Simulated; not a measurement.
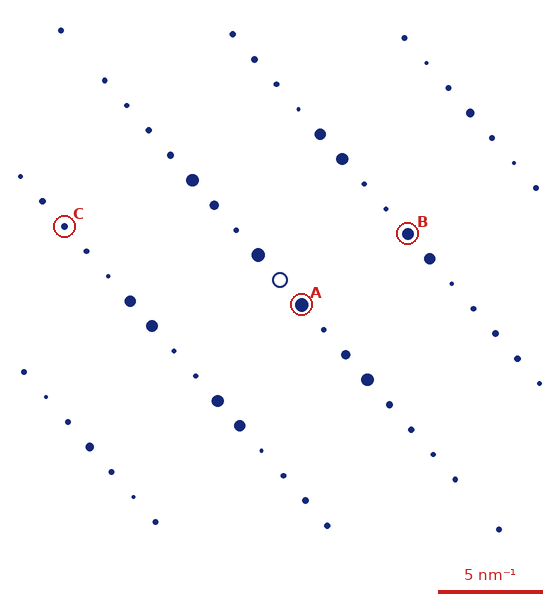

Kinematic zone-axis pattern, calculated for 100 keV electrons with B = 0.5 Å². The zone axis points towards the electron source and the pattern is seen from the source side.

Crystal: FeHO2, space group Cmc2_1 (No. 36), a = 3.08 Å, b = 12.50 Å, c = 3.87 Å. Structure: the input geometry of an electronic-structure calculation (not necessarily at equilibrium).

Spot A is indexed 0 -2 0 and spot B 1 -3 -2.

### Give hkl for C.

C = −4A − B = -1 11 2 (d = 0.934 Å).

### Find the zone axis.

The cross product of A and B is parallel to [201]; every spot obeys hu + kv + lw = 0.

Time and hardware: the run behind this (8 atoms in its input) took 16 s of wall time on 2 threads (processor not recorded). The program was a development build.
